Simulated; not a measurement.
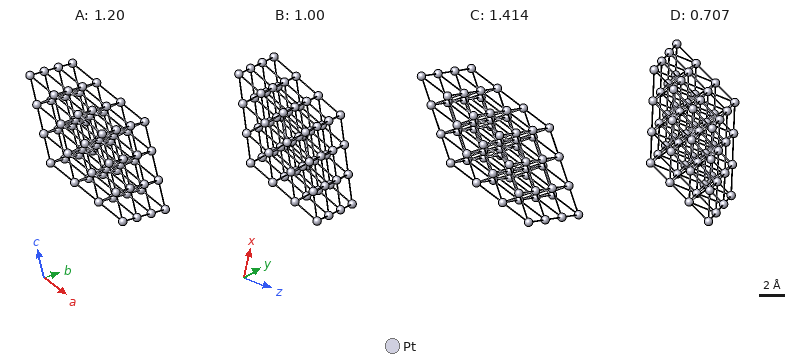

Crystalline Pt (Im-3m): the ratio of the cell's length along z to its lengths across, counted as 1 for the reference, is changed at fixed volume (a tetragonal or Bain path), with the atoms kept at their fractional coordinates. x, y and z are the Cartesian axes of the input. A ball-and-stick model of the cell of the calculation, repeated 3 × 3 × 3 with one cell outlined, seen slightly off an axis.

These are results of an electronic-structure code, DFT r2SCAN, scalar-relativistic, plane waves, PAW, not measurements. Settings: plane-wave cutoff 500 eV; k-point mesh 24 × 24 × 24; occupations gaussian; smearing width 0.15 eV; no spin polarisation. Energies (free energies at the smearing named) are counted from the cell as listed in its source, which wasn't relaxed.

### Rank the frames from lowest to highest energy.

Lowest first: C (the relative ratio 1.414, −89 meV/atom), A (the relative ratio 1.20, −51 meV/atom), B (the relative ratio 1.00, 0 meV/atom), D (the relative ratio 0.707, 71 meV/atom). Over the whole scan: the lowest computed point lies at the relative ratio 0.78 (−92 meV/atom). A local maximum lies at 1.00 (0 meV/atom). The end points stand at 458 meV/atom (0.65) and −89 meV/atom (1.414). The unrelaxed reference is under a pressure of −6.5 GPa. The distortion takes the space group from Im-3m to I4/mmm, except for Fm-3m at 1.414. At the relative ratio 1.414 the cell of the drawing goes a 2.744 → 2.823 Å, b 2.744 → 2.823 Å, c 2.744 → 2.823 Å, α 109.5° → 120.0°, β 109.5° → 120.0°, γ 109.5° → 90.0°.

Time and hardware: 10 of the runs behind this (r2SCAN single point) took 32 to 67 s of wall time each (median 57 s), on one thread of Intel Xeon at 2.5 GHz (Skylake/Cascade Lake). Launch command: `dft run input.yaml --threads 1 --pin off --max-ram 2560MiB --backend cpu --events-out ev --progress --plain --runs-dir out`. The hosts were shared, so the times are rough. The program was a development build.
